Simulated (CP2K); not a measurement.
## Energy of BN along an even scaling of the cell

System: BN (Fmm2, 2 atoms in the cell).
Method: Kohn-Sham DFT of a periodic cell, PBE, GTH-PBE with UZH-TZVP basis, no spin polarisation (CP2K 2026.2).

The 6 runs differ only in the geometry, by an even scaling of the cell at fixed fractional positions. The structure derives from a Materials Project entry.

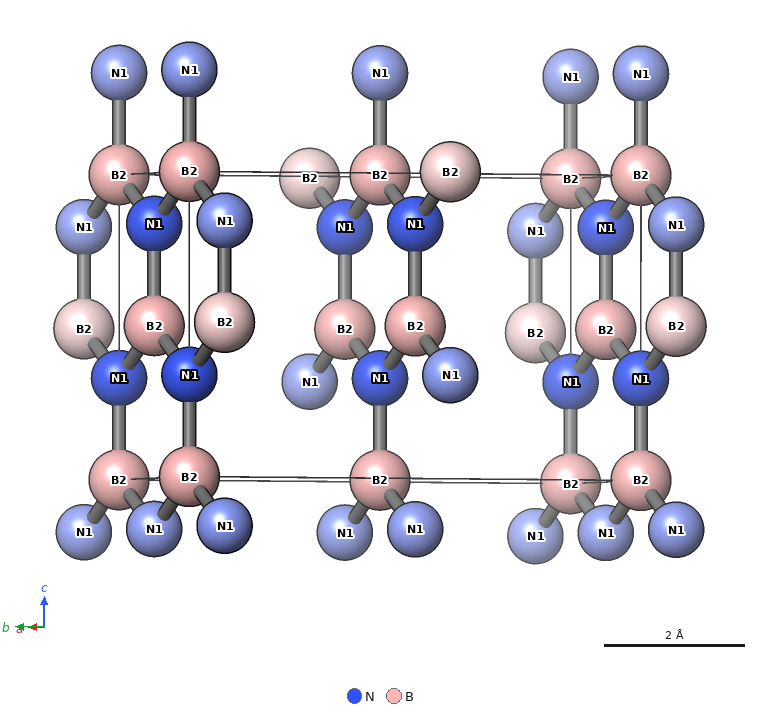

Figure 1. The structure of run 4 (ball-and-stick view of the cell 4 times as large as that of the calculation, set on its symmetry axes, seen at an oblique angle; neighbours outside the cell are drawn fainter; atoms are numbered from 1 in the order of the input).

**Input of run 4**
```
&GLOBAL
  PROJECT bn_eos
  RUN_TYPE ENERGY_FORCE
  PRINT_LEVEL LOW
&END GLOBAL
&FORCE_EVAL
  METHOD QS
  STRESS_TENSOR ANALYTICAL
  &DFT
    BASIS_SET_FILE_NAME BASIS_MOLOPT_UZH
    POTENTIAL_FILE_NAME POTENTIAL_UZH
    WFN_RESTART_FILE_NAME previous-RESTART.kp
    &MGRID
      CUTOFF 450
      REL_CUTOFF 60
      NGRIDS 4
    &END MGRID
    &QS
      METHOD GPW
      EPS_DEFAULT 1.0E-10
    &END QS
    &KPOINTS
      SCHEME MONKHORST-PACK 13 13 13
      GAMMA_CENTERED T
      SYMMETRY T
      SYMMETRY_BACKEND SPGLIB
    &END KPOINTS
    &SCF
      SCF_GUESS RESTART
      EPS_SCF 1.0E-6
      MAX_SCF 100
      ADDED_MOS 10
      CHOLESKY OFF
      EPS_EIGVAL 1.0E-7
      &DIAGONALIZATION ON
        ALGORITHM STANDARD
      &END DIAGONALIZATION
      &MIXING ON
        METHOD BROYDEN_MIXING
        ALPHA 0.4
        BETA 1.5
        NBUFFER 8
      &END MIXING
      &SMEAR ON
        METHOD FERMI_DIRAC
        ELECTRONIC_TEMPERATURE [K] 580.226
      &END SMEAR
    &END SCF
    &XC
      &XC_FUNCTIONAL
        &GGA_X_PBE
        &END GGA_X_PBE
        &GGA_C_PBE
        &END GGA_C_PBE
      &END XC_FUNCTIONAL
    &END XC
    &PRINT
      &KPOINTS ON
      &END KPOINTS
      &MULLIKEN ON
      &END MULLIKEN
      &MO ON
        ENERGIES T
        OCCUPATION_NUMBERS T
        &EACH
          QS_SCF 0
        &END EACH
        ADD_LAST NUMERIC
      &END MO
    &END PRINT
  &END DFT
  &SUBSYS
    &CELL
      A 4.1393109188 0.0000000000 0.0000000000
      B 1.1485737613 2.2410898906 0.0000000000
      C 2.9907371574 -0.8244562443 2.0839279736
      PERIODIC XYZ
    &END CELL
    &COORD
      SCALED
      N   0.6666513400 0.6666513400 0.3333486600
      B   0.0000486500 0.0000486500 0.9999513500
    &END COORD
    &KIND N
      BASIS_SET TZVP-MOLOPT-PBE-GTH-q5
      POTENTIAL GTH-PBE-q5
    &END KIND
    &KIND B
      BASIS_SET TZVP-MOLOPT-PBE-GTH-q3
      POTENTIAL GTH-PBE-q3
    &END KIND
    &PRINT
      &ATOMIC_COORDINATES ON
      &END ATOMIC_COORDINATES
      &CELL ON
      &END CELL
    &END PRINT
  &END SUBSYS
  &PRINT
    &FORCES ON
    &END FORCES
    &STRESS_TENSOR ON
    &END STRESS_TENSOR
  &END PRINT
&END FORCE_EVAL
```

Command:
```bash
OMP_NUM_THREADS=1 cp2k.psmp -i bn_eos.inp -o bn_eos.out
```

Run 5 differs from it as follows:
```diff
-      A 4.1393109188 0.0000000000 0.0000000000
-      B 1.1485737613 2.2410898906 0.0000000000
-      C 2.9907371574 -0.8244562443 2.0839279736
+      A 4.1661903143 0.0000000000 0.0000000000
+      B 1.1560322415 2.2556428301 0.0000000000
+      C 3.0101580727 -0.8298100063 2.0974603526
```

**Results, with one run withheld**

```csv
run,volume per atom (Å³),"free energy per atom, from the lowest run given (meV)",pressure (GPa),gap on the mesh (eV)
1,8.908,40.58,19.49,3.95
2,9.097,21.05,13.62,3.93
3,9.287,8.15,8.26,3.92
4,9.666,0.00,−1.11,3.89
5,9.855,?,?,?
6,10.045,12.20,−8.95,3.86
```

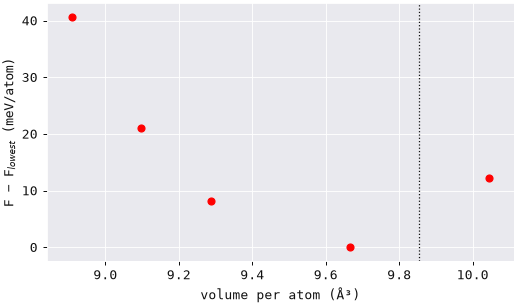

Figure 2. Free energy per atom of the runs given; the dotted line marks run 5.

Fit the runs given and predict run 5.

A cubic polynomial in V^(−2/3) (the Birch–Murnaghan form), fitted to the 5 runs given, misses them by at most 0.02 meV per atom. With x = V^(−2/3) − 0.22474 Å⁻², it reads F = 3.8376 + 2208.8 x + 3.0375e+05 x² − 3.0779e+05 x³ (meV per atom). At run 5 it gives 3.77 meV per atom, and the run itself gives 3.77. The slope of the fit gives a pressure −dF/dV of −5.20 GPa there, and the run prints −5.20 GPa. The fit has its minimum at 9.617 Å³ per atom, where V d²F/dV² gives 222 GPa. Cell shape and fractional positions are held, so this is the stiffness under even scaling; the relaxed bulk modulus wasn't computed and can be far lower in a crystal of layers, chains or molecules like this one. The gap on the mesh goes, without turning, from 3.95 eV in run 1 to 3.86 eV in run 6; run 5 has 3.88 eV. These are gaps of this functional on this mesh, which can miss the band edges; they aren't the measured gap.

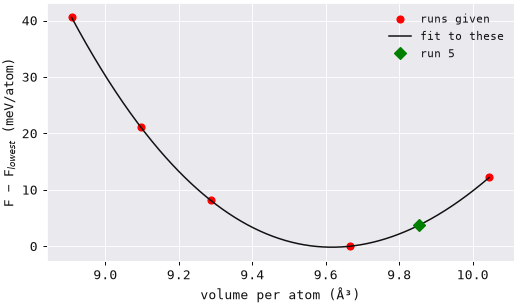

Figure 3. The fit and the withheld run.

**Some lines of the output (run 5)**
```
[...]
 MO| Band gap:            0.213084 a.u.          5.798303 eV
 MO| Band gap:            0.234925 a.u.          6.392638 eV
 MO| Band gap:            0.258869 a.u.          7.044179 eV
 MO| Band gap:            0.273692 a.u.          7.447551 eV
 MO| Band gap:            0.271290 a.u.          7.382188 eV
 MO| Band gap:            0.254747 a.u.          6.932024 eV
 MO| Band gap:            0.234724 a.u.          6.387156 eV
 MO| Band gap:            0.220699 a.u.          6.005539 eV
 MO| Band gap:            0.215478 a.u.          5.863453 eV
 MO| Band gap:            0.213892 a.u.          5.820285 eV
 MO| Band gap:            0.208924 a.u.          5.685122 eV
 MO| Band gap:            0.201934 a.u.          5.494911 eV
 MO| Band gap:            0.201463 a.u.          5.482093 eV
 MO| Band gap:            0.286673 a.u.          7.800773 eV
```

Time and hardware: 6 timed runs behind this (PBE single point; inputs of 2 atoms) took 97 s to 2.7 min of wall time each (median 2.1 min), on one thread of AMD EPYC 7R43 (Zen 3). The hosts were shared, so the times are rough.
